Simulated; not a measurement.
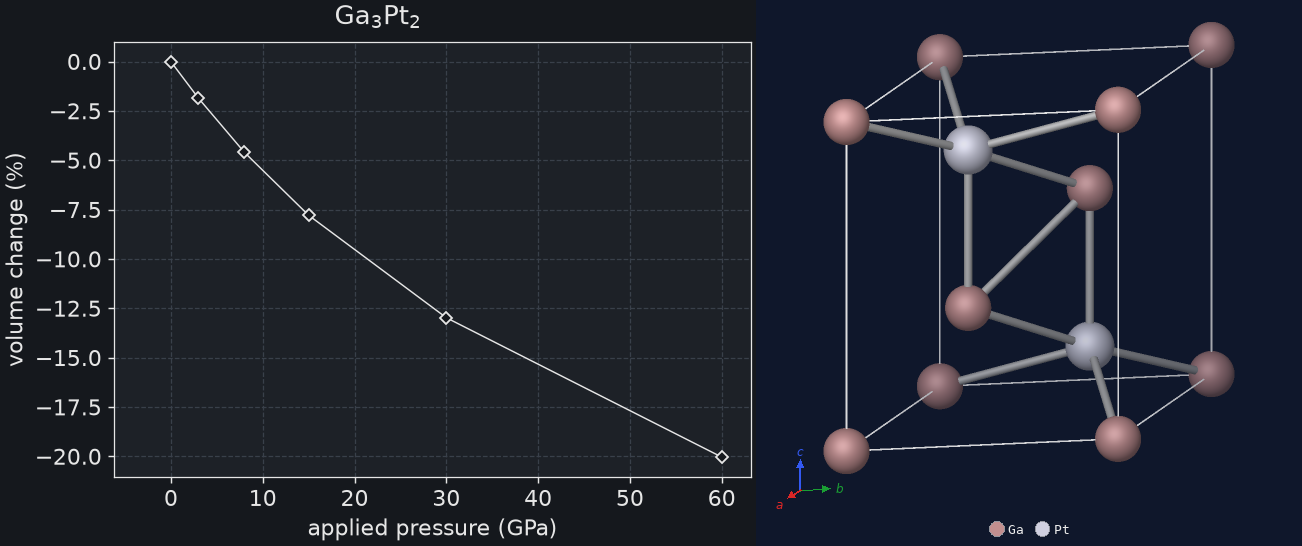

Plotted: volume change against applied pressure for Ga₃Pt₂, space group P-3m1 (No. 164). The conventional cell is drawn beside the plot.

Cell as given: a = 4.241 Å, b = 4.241 Å, c = 5.223 Å, α = 90.00°, β = 90.00°, γ = 120.00°; 5 atoms.

How it was computed, with an electronic-structure code: volume, enthalpy and cell of a crystal along a series of hydrostatic pressures at zero temperature, keeping its symmetry; changes are against the given cell; the k mesh follows the cell and the gap; plane waves with PAW datasets, Γ-centred k mesh. Level: PBEsol, no spin polarisation.

- wave cutoff: 420 eV
- occupations: Gaussian
- k mesh at zero pressure: 12×12×8
- smearing width at zero pressure: 0.1 eV

The point at applied pressure −3 GPa is left out of the plot. What does the calculation give there?

| applied pressure (GPa) | volume change (%) |
| --- | --- |
| −3 | 2.10 |

Limits of the calculation: far from the equilibrium volume.

Time and hardware: 7 timed runs behind this (inputs of 5 atoms) took 92 s to 3.7 min of wall time each (median 1.9 min), on one thread of Arm Neoverse V1 or Arm Neoverse V2. Of these: PBEsol cell relaxation, 3.7 min. The hosts were shared with other jobs. The program was a development build.
